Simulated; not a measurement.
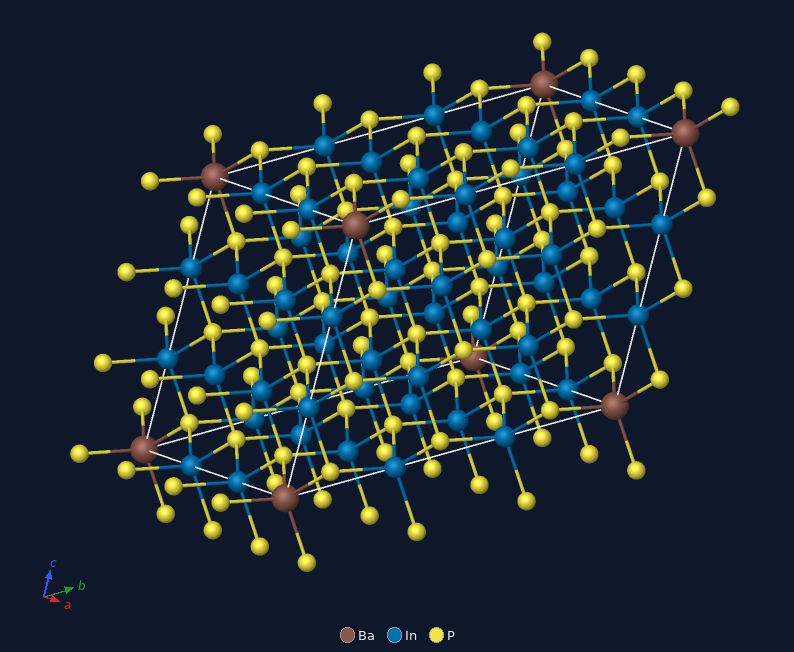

Ball-and-stick drawing of the structure, looking slightly off an axis. The box is the simulation cell; atoms on or close to its faces, edges and corners are drawn wherever they repeat. A few atoms beyond the faces are included.

Edges and angles: a = 12.43 Å, b = 12.43 Å, c = 12.43 Å, α = 60.00°, β = 60.00°, γ = 60.00°.

The composition is BaIn26P27.

What kind of lattice is this?

Face-centred cubic.

What does the coordination shell of Ba look like?

Each Ba has four P in a tetrahedral arrangement at about 2.5 Å.

In how many dimensions do the bonds extend?

The bonds build a three-dimensional framework.

The structure comes from a structure as deposited in the Crystallography Open Database, repeated into a supercell with a point defect put in. Earlier steps of the study may have refined or changed the cell and positions. It went into a calculation with the program.

At this level of theory the cell isn't at rest (compressed, at 5 GPa and force components up to 2.2 eV/Å), so its distances can differ from those at equilibrium, the more so the softer the solid.

Run time: a run of the calculation behind this (54 atoms in its input) needed 46 s on 4 threads of Arm Neoverse V2, with a peak memory of 5.9 GiB. Launch command: `dft run input.yaml --threads 4 --pin off --max-ram 8192MiB --backend cpu --events-out ev --progress --plain --runs-dir out`. The host was shared, so the time is rough. The program was a development build.
